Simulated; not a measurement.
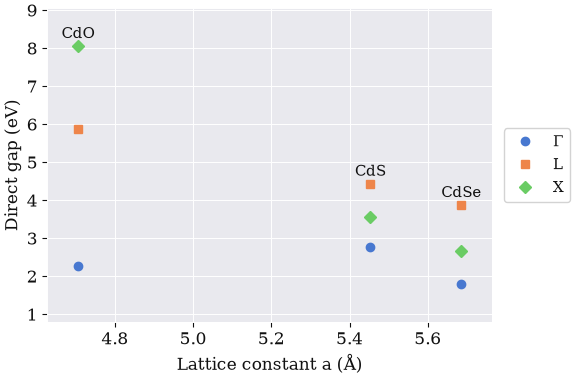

Direct gap at each named k point, for three rocksalt crystals against the lattice constant, each in a cell relaxed with r2SCAN. All by the program with HSE06, without spin-orbit coupling, no moments; potentials: built-in PAW set.

Question: How does the value at Γ change from O to Se?

Answer: CdO 2.27, CdS 2.78 and CdSe 1.80 eV: it doesn't move in one direction down the group.

```csv
compound,a (Å),k mesh,Γ (eV),L (eV),X (eV),smallest gap found (eV)
CdO,4.706,6×6×6,2.27,5.87,8.05,0.90
CdS,5.454,6×6×6,2.78,4.42,3.56,1.24
CdSe,5.686,6×6×6,1.80,3.86,2.67,0.35
```

The k mesh is thin for exact exchange. The PAW data sets were made with another functional. The usual form of CdS is wurtzite or zincblende. CdSe: spin-orbit coupling is left out, which matters for Se. The usual form of CdSe is wurtzite or zincblende. In CdO, CdS and CdSe the smallest gap is indirect or lies off these points.

Time and hardware: 3 timed runs behind this (HSE06 single point; inputs of 2 atoms) took 19 to 76 s of wall time each, on 2 threads of Arm Neoverse V1 or Arm Neoverse V2 (where recorded). Some hosts were shared, so the times are rough. The program was a development build.
